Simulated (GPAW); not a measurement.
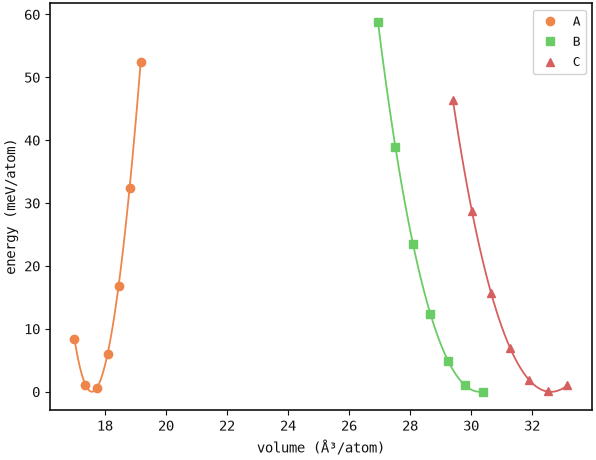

The figure shows the energy against volume, with one curve for each compound, for PbSe, SnTe and ZrS (all in space group Fm-3m (No. 225)). The labels are replaced by letters.

How it was computed, with GPAW 26.7.0: PAW DFT in plane waves, on a grid or in atomic orbitals, no spin polarisation; energies at scaled volumes of the given cell, shape and fractions fixed, counted from the fit's minimum, third-order Birch-Murnaghan fit. Level: RPBE with D3.

- occupations: Fermi–Dirac
- smearing width: 0.05 eV
- potentials: GPAW PAW data sets (gpaw data 1.2.1)
- wave cutoff: 600 eV

> Which letter stands for which compound?

A: ZrS; B: PbSe; C: SnTe.

Keep in mind: the fit and the printed pressures don't fully agree, or the minimum lies near the end of the range (PbSe); spin-orbit coupling left out, heavy elements (PbSe).

Cost: 3 timed runs behind this (RPBE+D3 equation of state; inputs of 2 atoms) took 63 to 91 s of wall time each, on one thread of Arm Neoverse V1 or Arm Neoverse V2. The hosts were shared, so the times are rough.
